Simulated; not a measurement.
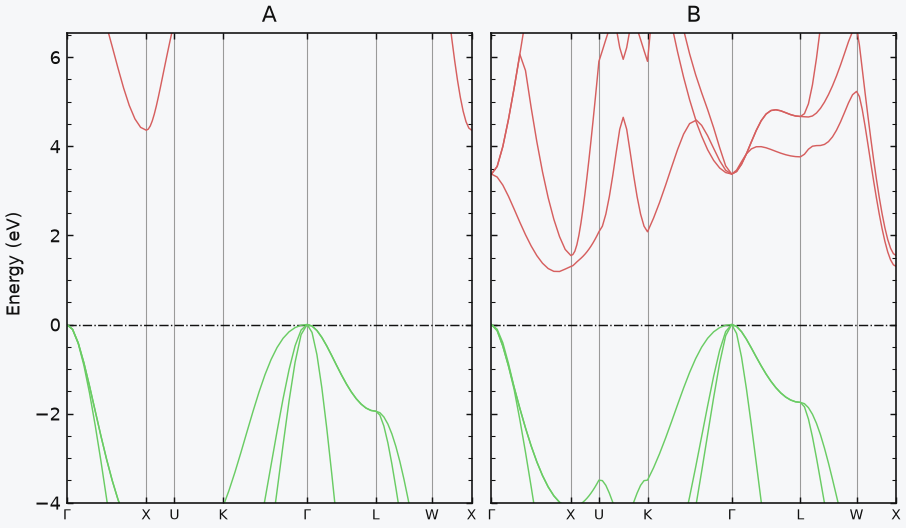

Band structures of two compounds with space group F-43m and 2 atoms in the cell that differ in one element, each in its own cell. Zero is the valence-band top, or the Fermi level for a metal. Computed with an electronic-structure code: DFT, LDA, PAW with the program's default frozen-core files, scalar-relativistic, no spin polarisation.

> Which panel is which compound? They are BN and BP.

A is BN; B is BP. Gaps along the path: BN 4.36 eV (indirect), at 5.9 Å³ per atom; BP 1.19 eV (indirect), at 11.7 Å³ per atom. Going from N to the heavier P narrows the gap by 3.17 eV.

Cost: of two timed runs behind this, the shorter took 17 s of wall time and the longer 26 s, on one thread of Arm Neoverse V1 or Intel Xeon Platinum 8488C (Sapphire Rapids). Shared hosts; development build.
